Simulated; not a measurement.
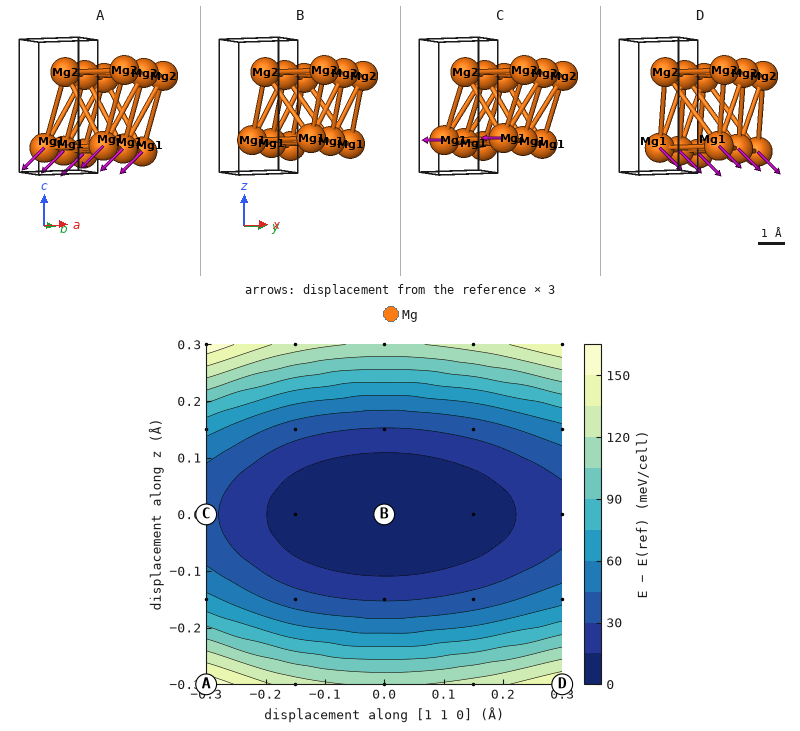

Energy scan for crystalline Mg (P6_3/mmc), in which Mg1 (one in each cell of 2 atoms) is moved over the plane of the Cartesian directions [1 1 0] and z, all else fixed. The map is interpolated between the computed points (dots). The lettered frames are marked on it. Style: ball-and-stick. Shown: the cell of the calculation, repeated 2 × 3 × 1 with one cell outlined, nearly along the normal of the scanned plane. Purple arrows: displacements from the reference.

Level of theory: DFT PBEsol, scalar-relativistic, plane waves, PAW. (plane-wave cutoff 420 eV; k-point mesh 18 × 18 × 10; occupations gaussian; smearing width 0.15 eV; no spin polarisation). Energies (free energies at the smearing named) are counted from the cell as listed in its source, which wasn't relaxed.

**Describe the energy landscape.**

In pairs of (displacement along [1 1 0] (Å); displacement along z (Å)): the lowest computed point lies at (0.00, 0.00) (0.0 meV/cell), the highest at (−0.30, −0.30), (−0.30, 0.30) (161.2 meV/cell).  Over the ranges scanned the energy rises more along the second axis, the displacement along z. The frames lie at A (−0.30, −0.30): 161.2 meV/cell, B (0.00, 0.00): 0.0 meV/cell, C (−0.30, 0.00): 33.7 meV/cell, D (0.30, −0.30): 150.0 meV/cell.

The computed points:

Rows: displacement along [1 1 0] (Å); columns: displacement along z (Å); values in meV/cell.

|  | −0.30 | −0.15 | 0.00 | 0.15 | 0.30 |
| --- | --- | --- | --- | --- | --- |
| −0.30 | 161.2 | 64.9 | 33.7 | 64.9 | 161.2 |
| −0.15 | 128.2 | 37.5 | 8.0 | 37.5 | 128.2 |
| 0.00 | 117.9 | 28.9 | 0.0 | 28.9 | 117.9 |
| 0.15 | 126.8 | 36.3 | 6.9 | 36.3 | 126.8 |
| 0.30 | 150.0 | 55.7 | 25.1 | 55.7 | 150.0 |

Run times: 15 of the runs behind this (PBEsol single point; inputs of 2 atoms) took 5.7 to 51 s of wall time each (median 33 s), on one thread of Arm Neoverse V1 or Arm Neoverse V2. Launch command: `dft run input.yaml --threads 1 --pin off --max-ram 2560MiB --backend cpu --events-out ev --progress --plain --runs-dir out`. The hosts were shared, and the program was a development build.
